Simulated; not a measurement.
```yaml
crystal:
  lattice:
    - [3.91012, 0.00000, 0.00000]
    - [0.00000, 3.91012, 0.00000]
    - [0.00000, 0.00000, 7.18168]
  atoms:
    - { symbol: Cu, position: [0.00000, 0.00000, 0.00000] }
    - { symbol: Cu, position: [0.50000, 0.50000, 0.50000] }
    - { symbol: Cu, position: [0.00000, 0.50000, 0.25000] }
    - { symbol: Cu, position: [0.50000, 0.00000, 0.75000] }
    - { symbol: Cu, position: [0.50000, 0.00000, 0.25000] }
    - { symbol: Cu, position: [0.00000, 0.50000, 0.75000] }
    - { symbol: O, position: [0.00000, 0.50000, 0.00000] }
    - { symbol: O, position: [0.50000, 0.00000, 0.50000] }
    - { symbol: O, position: [0.50000, 0.00000, 0.00000] }
    - { symbol: O, position: [0.00000, 0.50000, 0.50000] }
```

Space group I4/mmm; a cell that goes back to a database of computed crystals (as listed there, or changed since), not necessarily the ambient phase.

Method: Kohn-Sham DFT of a periodic cell, LDA, built-in PAW.

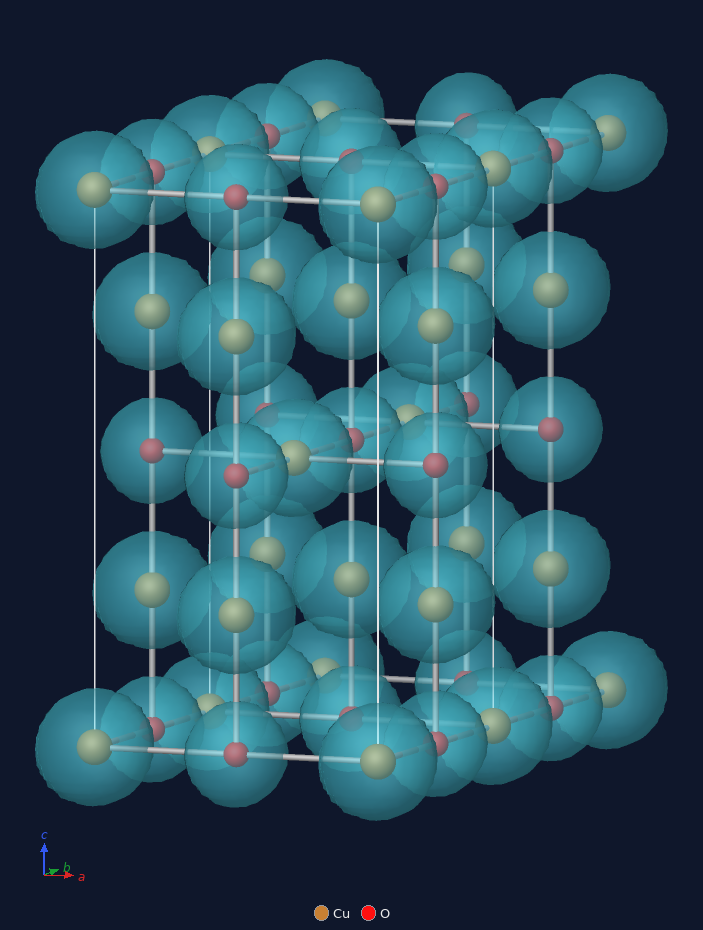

Cu$_{3}$O$_{2}$. Isosurface of the valence pseudo-density at 1.5 e/Å³ (cyan), seen slightly off an axis. Sticks mark near contacts.

In a PAW calculation such maps are meaningful between the atoms, not at the nuclei.

Which contacts does the surface bridge?

Answer. At this value the density breaks into separate islands; it holds about 80 % of the electrons treated as valence (semicore included). It bridges none of the near contacts. It is pinched off along the sampled Cu–O (1.80 Å) and Cu–O (1.96 Å) contacts. On the grid the lowest density along these lines, outside the cores, is 0.93 e/Å³ (Cu–O, 1.80 Å) and 0.64 e/Å³ (Cu–O, 1.96 Å).

Time and hardware: a run of the LDA cell relaxation behind this (5 atoms in its input) took 64 s on 2 threads of Arm Neoverse V1, with a peak memory of 0.44 GiB. The command was `dft run input.yaml --threads 2 --pin off --max-ram 5632MiB --backend cpu --events-out ev --progress --plain --runs-dir out`. The host was shared, so the time is rough. The program was a development build.
